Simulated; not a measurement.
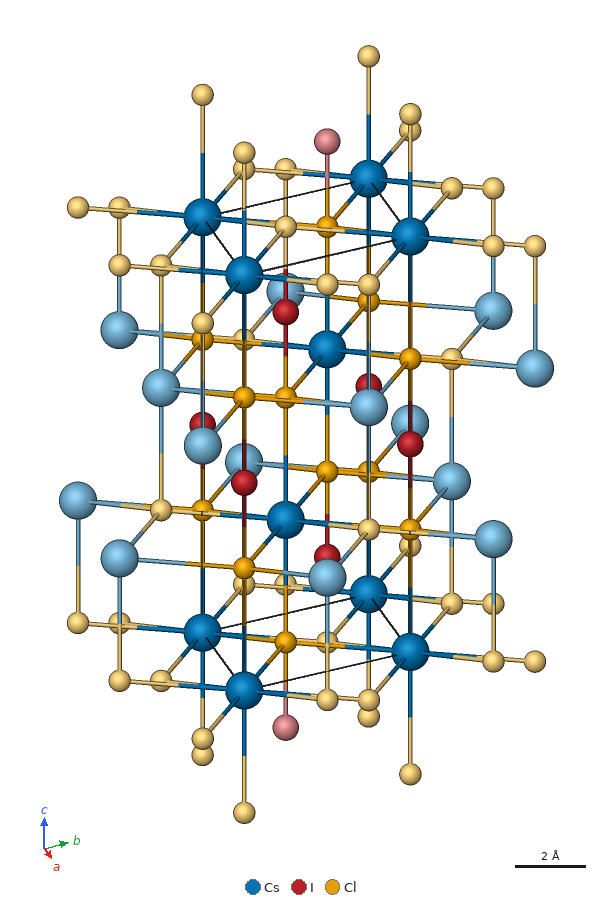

The figure gives a ball-and-stick picture of the atoms, viewed slightly off an axis. Lines trace the edges of the conventional unit cell. Atoms just outside the outline that bond to atoms inside are added, in fainter colours.

CsICl2, space group R-3m (No. 166), a = 6.352 Å, b = 6.352 Å, c = 12.458 Å, α = 90.00°, β = 90.00°, γ = 120.00°. The initial geometry was a structure listed in the Materials Project. Earlier steps of the study may have refined or changed the cell and positions. It was run through an electronic-structure code as a DFT input.

This one geometry was computed with an electronic-structure code (DFT, plane waves, PAW) at six levels of theory: HSE06, r2SCAN, dielectric-dependent PBE0 (fraction 1/eps_inf of PBE), PBE with spin-orbit coupling, PBE0 and PBE. It was relaxed beforehand with r2SCAN.

Question: How does the band gap change with the level of theory?

Answer: PBE with spin-orbit coupling: a gap of 2.11 eV, indirect; PBE: a gap of 2.21 eV, indirect; r2SCAN: a gap of 2.54 eV, indirect; HSE06: a gap of 3.34 eV, indirect; PBE0: a gap of 4.08 eV, indirect; dielectric-dependent PBE0 (fraction 1/eps_inf of PBE): a gap of 4.46 eV, indirect.

Question: Collect the results in a table.

Answer:
| level | cutoff (eV) | k-mesh of the run's cell | gap (eV) | pressure (GPa) |
| --- | --- | --- | --- | --- |
| HSE06 | 420 | 4×4×4 | 3.34 | 0.1 |
| r2SCAN | 500 | 6×6×6 | 2.54 | 0.0 |
| dielectric-dependent PBE0 (fraction 1/eps_inf of PBE) | 420 | 4×4×4 | 4.46 | -0.1 |
| PBE with spin-orbit coupling | 420 | 6×6×6 | 2.11 | 1.0 |
| PBE0 | 420 | 4×4×4 | 4.08 | 0.1 |
| PBE | 420 | 6×6×6 | 2.21 | 0.8 |

Gaps are taken on the k-mesh, the band path or extra points of each run.

Timing: 6 timed runs behind this (inputs of 4 atoms) took 4.8 s to 2.9 min of wall time each (median 66 s), on 2 threads of Intel Xeon 6975P-C (Granite Rapids). Among them: PBE band structure, 4.8 s; r2SCAN single point, 7.1 s; PBE0 single point, 1.9 min; HSE06 single point, 2 min. Launch command: `dft run input.yaml --threads 2 --pin off --max-ram 2211MiB --backend cpu --events-out ev --progress --plain --runs-dir out`. The times give a sense of scale, and aren't a controlled comparison. The hosts were shared with other jobs. The program was a development build.
